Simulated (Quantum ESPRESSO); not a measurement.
# FeO₂: projected density-of-states run (part 1 of 3)

The run: projected density-of-states run of FeO₂ (R-3m, 3 atoms in the cell). Method and program: Kohn-Sham DFT of a periodic cell, PBEsol, DFT+U, GBRV 1.5 PBEsol, spin-polarised (Quantum ESPRESSO 7.5).

The structure derives from a Materials Project entry.

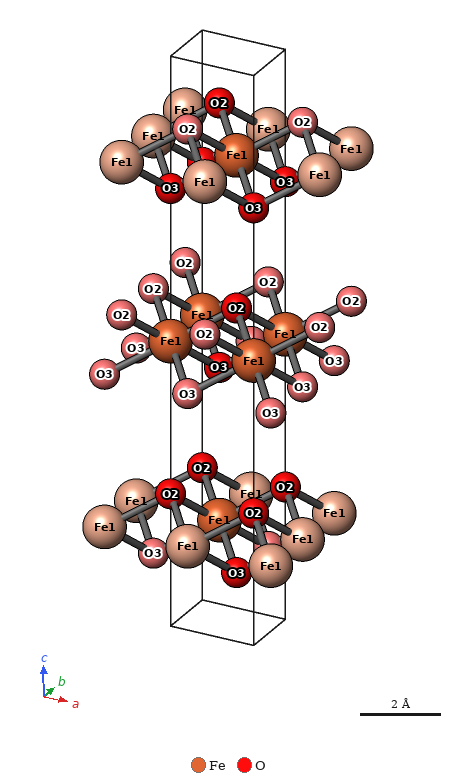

Figure 1. The structure as given in the input (ball-and-stick view of the cell 3 times as large as that of the calculation, set on its symmetry axes, seen slightly off an axis; neighbours outside the cell are drawn fainter; atoms are numbered from 1 in the order of the input). An atom can appear more than once, as a periodic image.

**Input**
```
&CONTROL
  calculation = 'scf'
  prefix = 'pwscf'
  outdir = './tmp'
  pseudo_dir = './pseudo'
  tprnfor = .true.
  tstress = .true.
  disk_io = 'low'
/
&SYSTEM
  ibrav = 0
  celldm(1) = 8
  nat = 3
  ntyp = 2
  ecutwfc = 56
  ecutrho = 448
  nbnd = 24
  occupations = 'smearing'
  smearing = 'fd'
  degauss = 0.00367493
  nspin = 2
  starting_magnetization(1) = 0.1875
  starting_magnetization(2) = 0
/
&ELECTRONS
  conv_thr = 6d-10
  electron_maxstep = 120
  mixing_beta = 0.3
/
ATOMIC_SPECIES
Fe    55.8450 fe_pbesol_v1.5.uspp.F.UPF
O     15.9990 o_pbesol_v1.2.uspp.F.UPF
CELL_PARAMETERS alat
  0.3533442776540   0.2040034138154   1.1624505003018
 -0.3533442776540   0.2040034138154   1.1624505003018
  0.0000000000000  -0.4080068276543   1.1624505003018
ATOMIC_POSITIONS crystal
Fe     0.5000000000    0.5000000000    0.5000000000
O      0.2320840000    0.2320840000    0.2320840000
O      0.7679160000    0.7679160000    0.7679160000
K_POINTS automatic
6 6 6 0 0 0
HUBBARD {ortho-atomic}
U Fe-3d 8.0
```

**File pp_density.in**
```
&INPUTPP
  prefix = 'pwscf'
  outdir = './tmp'
  filplot = 'density.dat'
  plot_num = 0
/
&PLOT
  nfile = 1
  filepp(1) = 'density.dat'
  iflag = 3
  output_format = 6
  fileout = 'density.cube'
/
```

**File pp_potential.in**
```
&INPUTPP
  prefix = 'pwscf'
  outdir = './tmp'
  filplot = 'potential.dat'
  plot_num = 11
/
&PLOT
  nfile = 1
  filepp(1) = 'potential.dat'
  iflag = 3
  output_format = 6
  fileout = 'potential.cube'
/
```

**File pp_spin.in**
```
&INPUTPP
  prefix = 'pwscf'
  outdir = './tmp'
  filplot = 'spin.dat'
  plot_num = 6
/
&PLOT
  nfile = 1
  filepp(1) = 'spin.dat'
  iflag = 3
  output_format = 6
  fileout = 'spin.cube'
/
```

**File nscf.in**
```
&CONTROL
  calculation = 'nscf'
  prefix = 'pwscf'
  outdir = './tmp'
  pseudo_dir = './pseudo'
  disk_io = 'low'
/
&SYSTEM
  ibrav = 0
  celldm(1) = 8
  nat = 3
  ntyp = 2
  ecutwfc = 56
  ecutrho = 448
  nbnd = 24
  occupations = 'tetrahedra_opt'
  nspin = 2
  starting_magnetization(1) = 0.1875
  starting_magnetization(2) = 0
/
&ELECTRONS
  conv_thr = 1d-08
  electron_maxstep = 120
  mixing_beta = 0.3
  startingwfc = 'random'
/
ATOMIC_SPECIES
Fe    55.8450 fe_pbesol_v1.5.uspp.F.UPF
O     15.9990 o_pbesol_v1.2.uspp.F.UPF
CELL_PARAMETERS alat
  0.3533442776540   0.2040034138154   1.1624505003018
 -0.3533442776540   0.2040034138154   1.1624505003018
  0.0000000000000  -0.4080068276543   1.1624505003018
ATOMIC_POSITIONS crystal
Fe     0.5000000000    0.5000000000    0.5000000000
O      0.2320840000    0.2320840000    0.2320840000
O      0.7679160000    0.7679160000    0.7679160000
K_POINTS automatic
9 9 9 0 0 0
HUBBARD {ortho-atomic}
U Fe-3d 8.0
```

**File projwfc.in**
```
&PROJWFC
  prefix = 'pwscf'
  outdir = './tmp'
  filpdos = 'p'
  Emin = -9
  Emax = 16
  DeltaE = 0.05
/
```

Machine: 2 threads of Intel Xeon (Sapphire Rapids), 32 GiB of memory available, shared host.

Run as:
```bash
OMP_NUM_THREADS=1 mpirun -n 2 pw.x -nk 2 -in pw.in > pw.out
OMP_NUM_THREADS=1 mpirun -n 1 pp.x -in pp_density.in > pp_density.out
OMP_NUM_THREADS=1 mpirun -n 1 pp.x -in pp_potential.in > pp_potential.out
OMP_NUM_THREADS=1 mpirun -n 1 pp.x -in pp_spin.in > pp_spin.out
OMP_NUM_THREADS=1 mpirun -n 2 pw.x -nk 2 -in nscf.in > nscf.out
OMP_NUM_THREADS=1 mpirun -n 1 projwfc.x -in projwfc.in > projwfc.out
```

**Log**
```
This program is part of the open-source Quantum ESPRESSO suite
     for quantum simulation of materials; please cite
         "P. Giannozzi et al., J. Phys.:Condens. Matter 21 395502 (2009);
         "P. Giannozzi et al., J. Phys.:Condens. Matter 29 465901 (2017);
         "P. Giannozzi et al., J. Chem. Phys. 152 154105 (2020);
          URL
     in publications or presentations arising from this work. More details at

     Message from routine setup:
     using ibrav=0 with symmetry is DISCOURAGED, use correct ibrav instead

     K-points division:     npool     =       2
     Subspace diagonalization in iterative solution of the eigenvalue problem:
     a serial algorithm will be used

     G-vector sticks info
     --------------------
     sticks:   dense  smooth     PW     G-vecs:    dense   smooth      PW
     Sum        1905     961    311                41175    14655    2743

     Using Slab Decomposition

     bravais-lattice index     =            0
     lattice parameter (alat)  =       8.0000  a.u.
     unit-cell volume          =     257.4134 (a.u.)^3
     number of atoms/cell      =            3
     number of atomic types    =            2
     number of electrons       =        28.00
     number of Kohn-Sham states=           24
     kinetic-energy cutoff     =      56.0000  Ry
     charge density cutoff     =     448.0000  Ry
     scf convergence threshold =      6.0E-10
     mixing beta               =       0.3000
     number of iterations used =            8  plain     mixing
     Exchange-correlation= SLA  PW   PSX  PSC
                           (   1   4  10   8   0   0   0)
     Hubbard projectors: ortho-atomic
     Hubbard parameters of DFT+U (Dudarev formulation) in eV:
     U(Fe-3d) =  8.0000

     Internal variables: lda_plus_u =T, lda_plus_u_kind = 0

     Internal variables: orbital_resolved =F, hub_pot_fix =F, apply_U = F

     celldm(1)=   8.000000  celldm(2)=   0.000000  celldm(3)=   0.000000
     celldm(4)=   0.000000  celldm(5)=   0.000000  celldm(6)=   0.000000

     crystal axes: (cart. coord. in units of alat)
               a(1) = (   0.353344   0.204003   1.162451 )
               a(2) = (  -0.353344   0.204003   1.162451 )
               a(3) = (   0.000000  -0.408007   1.162451 )

     reciprocal axes: (cart. coord. in units 2 pi/alat)
               b(1) = (  1.415051  0.816980  0.286751 )
               b(2) = ( -1.415051  0.816980  0.286751 )
               b(3) = ( -0.000000 -1.633960  0.286751 )

     PseudoPot. # 1 for Fe read from file:
     fe_pbesol_v1.5.uspp.F.UPF
     Pseudo is Ultrasoft + core correction, Zval = 16.0
     Generated by new atomic code, or converted to UPF format
     Using radial grid of  861 points,  6 beta functions with:
                l(1) =   0
                l(2) =   0
                l(3) =   1
                l(4) =   1
                l(5) =   2
                l(6) =   2
     Q(r) pseudized with  8 coefficients,  rinner =    1.000   1.000   1.000
                                                       1.000   1.000

     PseudoPot. # 2 for O  read from file:
     o_pbesol_v1.2.uspp.F.UPF
     Pseudo is Ultrasoft + core correction, Zval =  6.0
     Generated by new atomic code, or converted to UPF format
     Using radial grid of  737 points,  5 beta functions with:
                l(1) =   0
                l(2) =   0
                l(3) =   1
                l(4) =   1
                l(5) =   2
     Q(r) pseudized with  8 coefficients,  rinner =    0.900   0.900   0.900
                                                       0.900   0.900

     atomic species   valence    mass     pseudopotential
     Fe               16.00    55.84500     Fe( 1.00)
     O                 6.00    15.99900     O ( 1.00)

     Starting magnetic structure
     atomic species   magnetization
     Fe              0.188
     O               0.000

     12 Sym. Ops., with inversion, found

   Cartesian axes

     site n.     atom                  positions (alat units)
         1        Fe     tau(   1) = (   0.0000000  -0.0000000   1.7436758  )
         2        O      tau(   2) = (  -0.0000000  -0.0000000   0.8093585  )
         3        O      tau(   3) = (   0.0000000  -0.0000000   2.6779930  )

     number of k points=    32  Fermi-Dirac smearing, width (Ry)=  0.0037
                       cart. coord. in units 2pi/alat
        k(    1) = (   0.0000000   0.0000000   0.0000000), wk =   0.0046296
        k(    2) = (  -0.0000000  -0.2723266   0.0477918), wk =   0.0277778
        k(    3) = (  -0.0000000  -0.5446532   0.0955835), wk =   0.0277778
        k(    4) = (   0.0000000   0.8169798  -0.1433753), wk =   0.0138889
        k(    5) = (  -0.2358418  -0.1361633   0.0955835), wk =   0.0277778
        k(    6) = (  -0.2358418  -0.4084899   0.1433753), wk =   0.0555556
        k(    7) = (  -0.2358418   0.9531431  -0.0955835), wk =   0.0555556
        k(    8) = (  -0.2358418   0.6808165  -0.0477918), wk =   0.0555556
        k(    9) = (  -0.2358418   0.4084899   0.0000000), wk =   0.0277778
        k(   10) = (  -0.4716835  -0.2723266   0.1911670), wk =   0.0277778
        k(   11) = (  -0.4716835   1.0893064  -0.0477918), wk =   0.0555556
        k(   12) = (  -0.4716835   0.8169798   0.0000000), wk =   0.0277778
        k(   13) = (   0.7075253   0.4084899  -0.2867506), wk =   0.0138889
        k(   14) = (  -0.0000000   0.0000000   0.1433753), wk =   0.0092593
        k(   15) = (  -0.0000000  -0.2723266   0.1911670), wk =   0.0277778
        k(   16) = (  -0.0000000   1.0893064  -0.0477918), wk =   0.0277778
        k(   17) = (  -0.0000000   0.8169798   0.0000000), wk =   0.0277778
        k(   18) = (  -0.0000000   0.5446532   0.0477918), wk =   0.0277778
        k(   19) = (  -0.2358418  -0.1361633   0.2389588), wk =   0.0277778
        k(   20) = (  -0.2358418   1.2254697   0.0000000), wk =   0.0555556
        k(   21) = (  -0.2358418   0.9531431   0.0477918), wk =   0.0555556
        k(   22) = (  -0.2358418   0.6808165   0.0955835), wk =   0.0555556
        k(   23) = (   0.9433670   0.5446532  -0.2389588), wk =   0.0277778
        k(   24) = (   0.9433670   0.2723266  -0.1911670), wk =   0.0555556
        k(   25) = (   0.9433670  -0.0000000  -0.1433753), wk =   0.0277778
        k(   26) = (   0.7075253   0.4084899  -0.1433753), wk =   0.0277778
        k(   27) = (  -0.0000000   0.0000000   0.2867506), wk =   0.0092593
        k(   28) = (  -0.0000000   1.3616330   0.0477918), wk =   0.0277778
        k(   29) = (  -0.0000000   1.0893064   0.0955835), wk =   0.0277778
        k(   30) = (   1.1792088   0.6808165  -0.1911670), wk =   0.0277778
        k(   31) = (   1.1792088   0.4084899  -0.1433753), wk =   0.0277778
        k(   32) = (   0.0000000   0.0000000  -0.4301258), wk =   0.0046296

     Dense  grid:    41175 G-vectors     FFT dimensions: (  72,  72,  72)

     Smooth grid:    14655 G-vectors     FFT dimensions: (  48,  48,  48)

     Check: negative core charge=   -0.000020
     Generating pointlists ...
     new r_m :   0.1928 (alat units)  1.5426 (a.u.) for type    1
     new r_m :   0.1928 (alat units)  1.5426 (a.u.) for type    2

     Initial potential from superposition of free atoms

     starting charge      27.0000, renormalised to      28.0000

     STARTING HUBBARD OCCUPATIONS:

     =================== HUBBARD OCCUPATIONS ===================
     ------------------------ ATOM    1 ------------------------
     Tr[ns(  1)] (up, down, total) =   5.00000  0.00000  5.00000
     Atomic magnetic moment for atom   1 =   5.00000
     SPIN  1
     eigenvalues:
       1.000  1.000  1.000  1.000  1.000
     eigenvectors (columns):
       1.000  0.000  0.000  0.000  0.000
       0.000  1.000  0.000  0.000  0.000
       0.000  0.000  1.000  0.000  0.000
       0.000  0.000  0.000  1.000  0.000
       0.000  0.000  0.000  0.000  1.000
     occupation matrix ns (before diag.):
       1.000  0.000  0.000  0.000  0.000
       0.000  1.000  0.000  0.000  0.000
       0.000  0.000  1.000  0.000  0.000
       0.000  0.000  0.000  1.000  0.000
       0.000  0.000  0.000  0.000  1.000
     SPIN  2
     eigenvalues:
       0.000  0.000  0.000  0.000  0.000
     eigenvectors (columns):
       1.000  0.000  0.000  0.000  0.000
       0.000  1.000  0.000  0.000  0.000
       0.000  0.000  1.000  0.000  0.000
       0.000  0.000  0.000  1.000  0.000
       0.000  0.000  0.000  0.000  1.000
     occupation matrix ns (before diag.):
       0.000  0.000  0.000  0.000  0.000
       0.000  0.000  0.000  0.000  0.000
       0.000  0.000  0.000  0.000  0.000
       0.000  0.000  0.000  0.000  0.000
       0.000  0.000  0.000  0.000  0.000

     Number of occupied Hubbard levels =    5.0000

     Atomic wfc used for Hubbard projectors are orthogonalized

     Starting wfcs are   21 randomized atomic wfcs +    3 random wfcs

     Self-consistent Calculation

     iteration #  1     ecut=    56.00 Ry     beta= 0.30
     Davidson diagonalization with overlap
     ethr =  1.00E-02,  avg # of iterations =  4.8

     =================== HUBBARD OCCUPATIONS ===================
     ------------------------ ATOM    1 ------------------------
     Tr[ns(  1)] (up, down, total) =   4.56765  0.27120  4.83886
     Atomic magnetic moment for atom   1 =   4.29645
     SPIN  1
     eigenvalues:
       0.809  0.809  0.982  0.982  0.986
     eigenvectors (columns):
       0.000 -0.000  0.000  0.000  1.000
      -0.680  0.421  0.314  0.512 -0.000
       0.421  0.680 -0.512  0.314 -0.000
      -0.316 -0.511 -0.682  0.417 -0.000
       0.511 -0.316  0.417  0.682 -0.000
     occupation matrix ns (before diag.):
       0.986 -0.000  0.000 -0.000 -0.000
      -0.000  0.872 -0.000  0.000  0.083
       0.000 -0.000  0.872  0.083 -0.000
      -0.000  0.000  0.083  0.919  0.000
      -0.000  0.083 -0.000  0.000  0.919
     SPIN  2
     eigenvalues:
       0.026  0.027  0.027  0.095  0.095
     eigenvectors (columns):
       1.000  0.000 -0.000  0.000  0.000
       0.000 -0.243  0.642  0.629  0.365
       0.000  0.642  0.243 -0.365  0.629
       0.000  0.680  0.257  0.344 -0.594
       0.000 -0.257  0.680 -0.594 -0.344
     occupation matrix ns (before diag.):
       0.026  0.000  0.000 -0.000 -0.000
       0.000  0.063  0.000 -0.000 -0.034
       0.000  0.000  0.063 -0.034 -0.000
      -0.000 -0.000 -0.034  0.059  0.000
      -0.000 -0.034 -0.000  0.000  0.059

     Number of occupied Hubbard levels =    4.8389

     total energy              =    -313.92914484 Ry
     estimated scf accuracy    <       1.38764341 Ry

     total magnetization       =     4.00 Bohr mag/cell
     absolute magnetization    =     4.59 Bohr mag/cell

     iteration #  2     ecut=    56.00 Ry     beta= 0.30
     Davidson diagonalization with overlap
     ethr =  4.96E-03,  avg # of iterations =  1.5

     total energy              =    -314.22863136 Ry
     estimated scf accuracy    <       0.31268439 Ry

     total magnetization       =     4.00 Bohr mag/cell
     absolute magnetization    =     4.10 Bohr mag/cell

     iteration #  3     ecut=    56.00 Ry     beta= 0.30
     Davidson diagonalization with overlap
     ethr =  1.12E-03,  avg # of iterations =  1.1

     total energy              =    -314.28898793 Ry
     estimated scf accuracy    <       0.05706939 Ry

     total magnetization       =     4.00 Bohr mag/cell
     absolute magnetization    =     4.45 Bohr mag/cell

     iteration #  4     ecut=    56.00 Ry     beta= 0.30
     Davidson diagonalization with overlap
     ethr =  2.04E-04,  avg # of iterations =  1.9

     total energy              =    -314.29409720 Ry
     estimated scf accuracy    <       0.02375671 Ry

     total magnetization       =     4.00 Bohr mag/cell
     absolute magnetization    =     4.42 Bohr mag/cell

     iteration #  5     ecut=    56.00 Ry     beta= 0.30
     Davidson diagonalization with overlap
     ethr =  8.48E-05,  avg # of iterations =  1.7

     total energy              =    -314.29867670 Ry
     estimated scf accuracy    <       0.00441474 Ry

     total magnetization       =     4.00 Bohr mag/cell
     absolute magnetization    =     4.55 Bohr mag/cell

     iteration #  6     ecut=    56.00 Ry     beta= 0.30
     Davidson diagonalization with overlap
     ethr =  1.58E-05,  avg # of iterations =  1.3

     total energy              =    -314.29908773 Ry
     estimated scf accuracy    <       0.00021748 Ry

     total magnetization       =     4.00 Bohr mag/cell
     absolute magnetization    =     4.54 Bohr mag/cell

     iteration #  7     ecut=    56.00 Ry     beta= 0.30
     Davidson diagonalization with overlap
     ethr =  7.77E-07,  avg # of iterations =  2.5

     total energy              =    -314.29913943 Ry
     estimated scf accuracy    <       0.00002510 Ry

     total magnetization       =     4.00 Bohr mag/cell
     absolute magnetization    =     4.54 Bohr mag/cell

     iteration #  8     ecut=    56.00 Ry     beta= 0.30
     Davidson diagonalization with overlap
     ethr =  8.96E-08,  avg # of iterations =  1.5

     total energy              =    -314.29914907 Ry
     estimated scf accuracy    <       0.00001450 Ry

     total magnetization       =     4.00 Bohr mag/cell
     absolute magnetization    =     4.55 Bohr mag/cell

     iteration #  9     ecut=    56.00 Ry     beta= 0.30
     Davidson diagonalization with overlap
     ethr =  5.18E-08,  avg # of iterations =  1.0

     total energy              =    -314.29914953 Ry
     estimated scf accuracy    <       0.00000422 Ry

     total magnetization       =     4.00 Bohr mag/cell
     absolute magnetization    =     4.55 Bohr mag/cell

     iteration # 10     ecut=    56.00 Ry     beta= 0.30
     Davidson diagonalization with overlap
     ethr =  1.51E-08,  avg # of iterations =  1.5

     total energy              =    -314.29915078 Ry
     estimated scf accuracy    <       0.00000012 Ry
```

The Quantum ESPRESSO run behind this (3 atoms in its input) took 2.2 min (wall time) on 2 MPI ranks of Intel Xeon Platinum 8488C (Sapphire Rapids). The machine was shared with other jobs.
